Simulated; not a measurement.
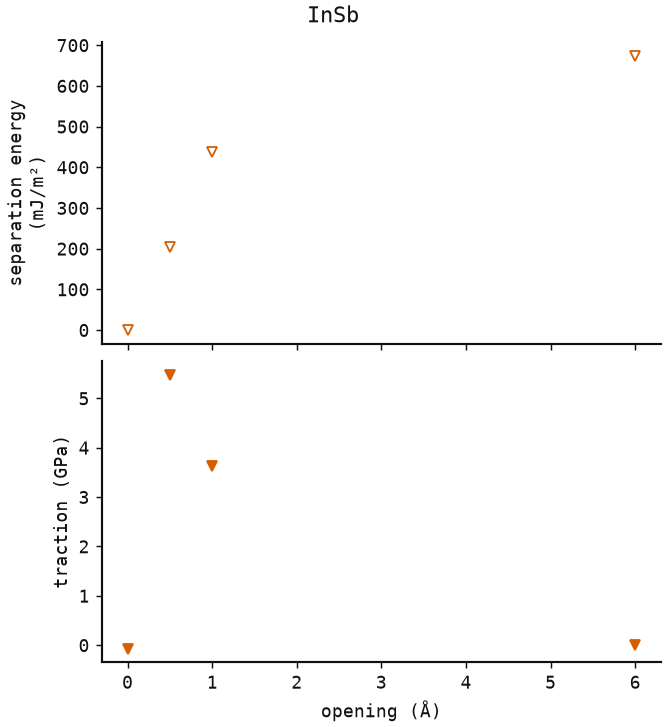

The figure shows the separation energy and traction against opening for InSb, space group Imm2 (No. 44).

The given structure:
```xyz
8
Lattice="0.0000 0.0000 -3.3045 -5.5821 0.0000 0.0000 0.0000 12.2468 0.0000" Properties=species:S:1:pos:R:3 pbc="T T T"
In   -2.7910    4.5926   -1.2459
In    0.0000    1.5309   -2.8982
In   -2.7910   10.7160   -1.2459
In    0.0000    7.6543   -2.8982
Sb   -2.7910    1.5309   -1.2352
Sb   -5.5821   10.7160   -2.8874
Sb   -2.7910    7.6543   -1.2352
Sb    0.0000    4.5926   -2.8874
```

Calculation: rigid opening of a crystal across a plane by lengthening cell vector c along the normal, one cut a cell, unrelaxed, by plane-wave density functional theory with PAW datasets, free energies less that of the undisturbed cell; scalar-relativistic. Level: PBE, no spin polarisation.

- wave cutoff: 420 eV
- k mesh: 18×11×5
- occupations: Gaussian
- smearing width: 0.15 eV
- k shift: (0, 0, 0) (mesh steps)
- start: relaxed
- height of the cut: 0 (fraction of cell vector c)

The points at opening 2.0 Å and 3.0 Å are left out of the plot. What values does the calculation give there?

```tsv
opening (Å)	separation energy (mJ/m²)	traction (GPa)
2.0	628.7	0.75
3.0	663.8	0.13
```

Run times: 6 of the runs behind this (PBE single point; inputs of 8 atoms) took 2.2 to 4 min of wall time each (median 2.8 min), on 2 threads of Arm Neoverse V1. Launch command: `dft run input.yaml --threads 2 --pin off --max-ram 5120MiB --backend cpu --events-out ev --progress --plain --runs-dir out`. The hosts were shared, and the program was a development build.
